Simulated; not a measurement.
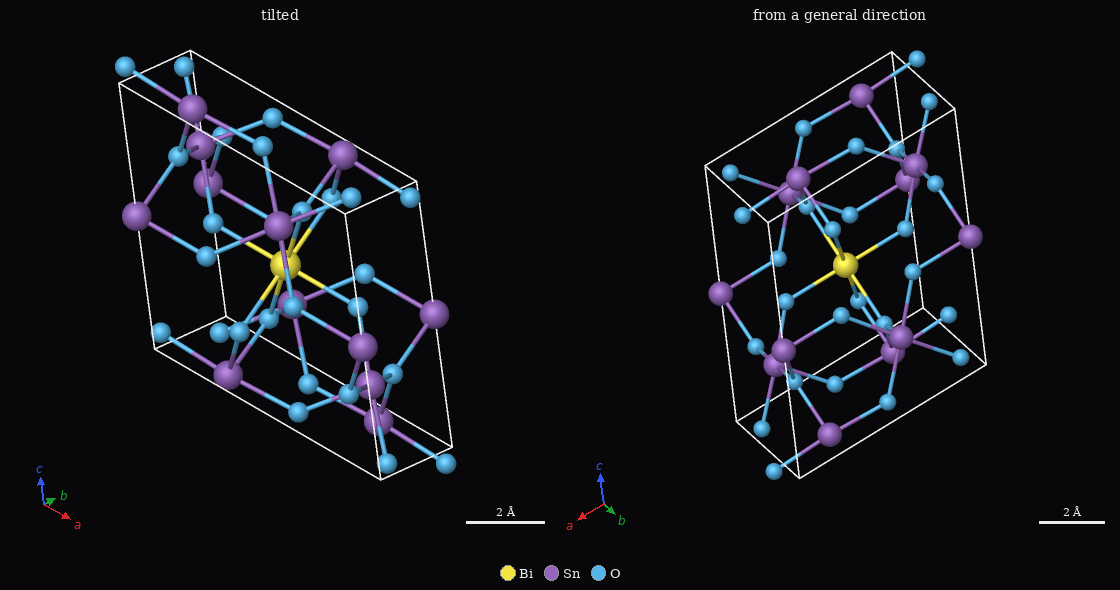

Crystal structure, ball-and-stick style, seen slightly off an axis and from a general direction. The wireframe shows the supercell. The host is SnO$_{2}$, in a cell of 24 sites, and the cell carries a charge of -1.

> Spot the defect.

Bismuth on a tin site (a substitutional impurity). It is bonded to six O in a distorted octahedral arrangement at about 2.2 to 2.3 Å.

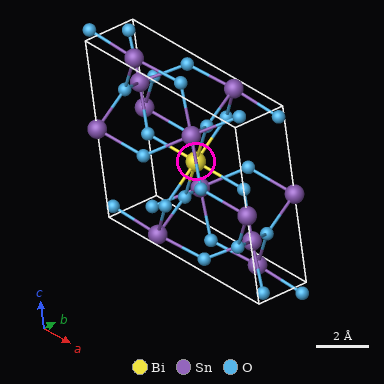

The same cell with a ring at the defect's site.

The atoms were relaxed in the host's cell with DFT PBE, scalar-relativistic, plane waves, PAW.

Cost: the PBE relaxation behind this (24 atoms in its input) needed 19 s on 8 threads of Arm Neoverse V1, with a peak memory of 1.6 GiB. The machine was shared, so the time is rough. The program was a development build.
